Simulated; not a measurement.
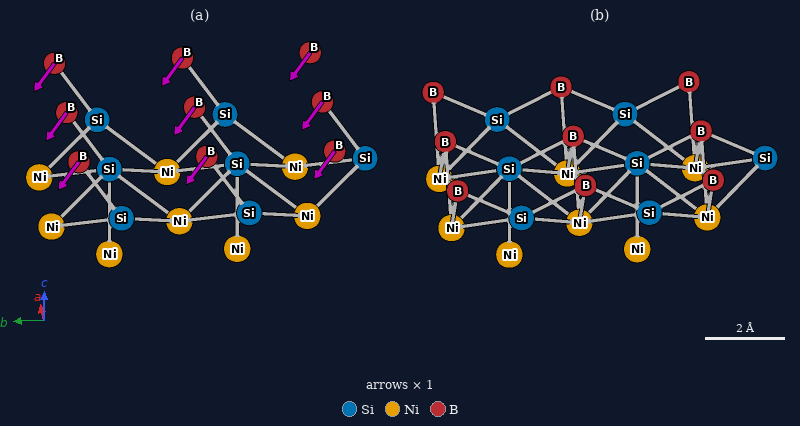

The structure of a slab of composition Si$_{4}$Ni$_{4}$B (cut from the Pmmn phase) before (left) and after (right) a constrained relaxation, at one scale. The purple arrows give the displacements, at their true length.

Style: ball-and-stick. Shown: the atoms within 5.0 Å of the atom that moves most (axes of the 3 × 2 repeat of the cell, outlined in the plane, without the vacuum), from a free direction.

Case: B put at a hollow Ni-Si-Ni site. The slab is the (0 0 1) face of SiNi with B on it. 4 atoms are held fixed.

Level of theory: DFT PBE, scalar-relativistic, plane waves, PAW.

The input:
```yaml
crystal:
  lattice:
    - [3.055283566, 0.0, 0.0]
    - [0.0, 3.2583147222, 0.0]
    - [0.0, 0.0, 26.941752504]
  atoms:
    - { symbol: Si, position: [0.0, 0.0, 0.3154954377] }
    - { symbol: Ni, position: [0.5, 0.5, 0.3479186673] }
    - { symbol: Ni, position: [0.0, 0.0, 0.4030481656] }
    - { symbol: Si, position: [0.5, 0.5, 0.4354713951] }
    - { symbol: Si, position: [0.0, 0.0, 0.4915343025] }
    - { symbol: Ni, position: [0.5, 0.5, 0.5228891944] }
    - { symbol: Ni, position: [0.0, 0.0, 0.5795031379] }
    - { symbol: Si, position: [0.5, 0.5, 0.6107167925] }
    - { symbol: B, position: [0.5, 0.8333333333, 0.6708465113] }
basis:
  ecutwfc: 420
kpoints:
  mp_grid: { grid: [9, 9, 1] }
hamiltonian:
  xc: pbe
scf:
  occupations: { method: gaussian, width: 0.1 }
output:
  forces: true
  eigenvalues: true
relax:
  adjacent_minimum: "off"
  f_tol: 0.03
  max_steps: 70
  constraints: [{ sites: [0, 1, 2, 3] }]
efield:
  axis: 3
  dipole_correction: true
  ramp_width: 0.04
```

Command:
```bash
dft run input.yaml --threads 2 --pin off --max-ram 5120MiB --backend cpu --events-out ev --progress --plain --runs-dir out
```

### What changed between the two?

Over 8 geometry steps the energy falls by 1.411 eV per cell of the calculation. Largest force component left free by the constraints: 1.3 eV/Å at the start, 0.015 eV/Å at the end. The largest move is that of B9, 0.95 Å at 35° to the normal (−c side). By element the largest moves are B 0.95 Å, Ni 0.04 Å, Si 0.02 Å. The lattice vectors keep their values. Near-neighbour distances that change, for instance: Si8–B9 2.710 → 1.828 Å, Ni7–B9 2.947 → 2.300 Å, Si8–B9 (another image) 1.950 → 1.828 Å, Ni6–Si8 2.366 → 2.386 Å. New near contacts form, among them: Si8–B9 (2.71 → 1.83 Å). Bond angles that change, for instance: Ni6–Si8–B9 146.2° → 117.0°, Ni7–Si8–B9 85.0° → 64.2°, Ni7–Si8–B9 132.3° → 140.5°.

Limits of the set-up: the periodic images lie only 3.1 Å apart, so the values are limited by the cell's size; an element that often carries a moment was run without spin polarisation.

The PBE relaxation behind this (9 atoms in its input) took 3.4 min of wall time on 2 threads of Arm Neoverse V2, with a peak memory of 0.67 GiB. The host was shared with other jobs. The program was a development build.
